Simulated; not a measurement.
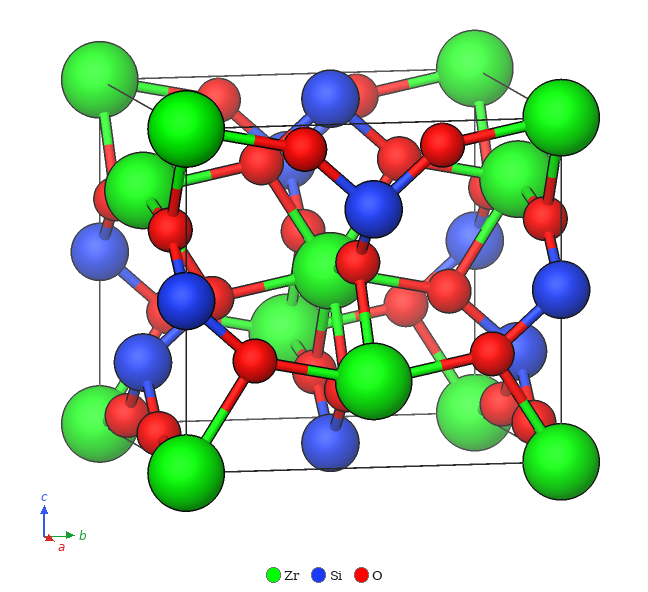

Ball-and-stick drawing of the structure, looking slightly off an axis. Thin lines show the conventional unit cell, with boundary atoms drawn in all their periodic places.

Cell dimensions are a = 6.678 Å, b = 6.678 Å, c = 6.023 Å, α = 90.00°, β = 90.00°, γ = 90.00°.

The bonds drawn are O–Si up to 2.05 Å, O–Zr up to 2.71 Å (cut-off distances).

The composition is ZrSiO$_{4}$.

### Give the crystal system and centring.

Body-centred tetragonal.

### Give the coordination environment of Zr.

Eight O at about 2.2 to 2.3 Å. Some metal-metal contacts may not be counted.

### What is the topology of the bonding, in broad terms?

The bonds build a three-dimensional framework.

The cell started as a structure listed in the Materials Project. Earlier steps of the study, as a rule a relaxation of our own, may have changed the cell and positions, so they can lie some per cent off the listed ones. It was run through an electronic-structure code as a DFT input.

The run behind this (12 atoms in its input) took 8.3 s of wall time on 8 threads of Arm Neoverse V1, with a peak memory of 0.71 GiB. The host was shared, and the program was a development build.
